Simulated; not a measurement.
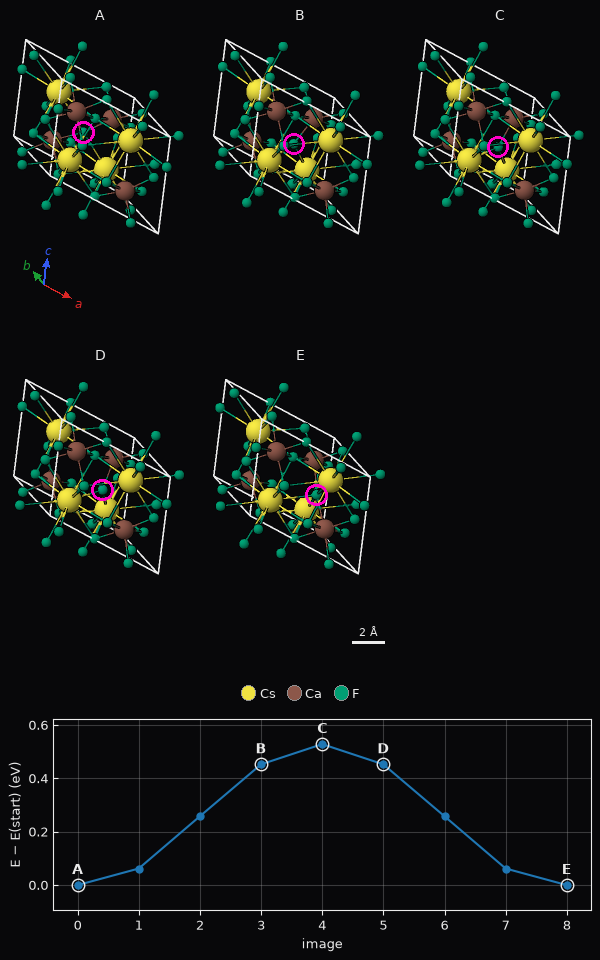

NEB run on a defect cell of composition Cs₄Ca₄F₁₁ (cell charge +1) with an F vacancy (19 atoms in the cell). Images are numbered from 0 (start) to 8 (end). Frames A to E are images 0, 3, 4, 5, 8. Style: ball-and-stick. Shown: the simulation cell (origin moved), slightly off an axis. The moving atom is ringed, with any periodic copies. Bonds to atoms that aren't drawn are left out.

All numbers below come from DFT PBE, scalar-relativistic, plane waves, PAW. Set-up: plane-wave cutoff 420 eV; k-point mesh 4 × 4 × 4; Gaussian smearing 0.05 eV; 7 movable images; no climbing image; force threshold 0.05 eV/Å; iteration limit 60.

> What happens along the path, and what is the barrier?

The two ends have the same energy, and the highest point, image 4, lies 0.53 eV above the start. It is a vacancy jump: a nearby atom moves into the empty site and leaves its own site empty. An F atom travels furthest, 2.97 Å from end to end, along [1 −1 0], on a path that bends up to 0.26 Å away from the straight line. At the highest image its nearest neighbour (Ca) is 2.12 Å away, against 2.26 Å at the start, and the surrounding atoms stand up to 0.17 Å off the mean of their end positions. The band converged in 6 iterations. The largest component of the band force went from 5 to 0.021 eV/Å. No image climbed, so unless symmetry puts the highest image on the saddle point, the true maximum along this path can be higher.

Limits of the set-up: the periodic images lie only 7.9 Å apart, so the values are limited by the cell's size; the cell is charged, on a uniform background, and energies carry no finite-size correction.

The PBE path search behind this (19 atoms in its input) took 24 min (wall time) on 4 threads of Arm Neoverse V2, with a peak memory of 5.8 GiB. Command: `dft run input.yaml --threads 4 --pin off --max-ram 9216MiB --backend cpu --events-out ev --progress --plain --runs-dir out`. The host was shared with other jobs. The program was a development build.
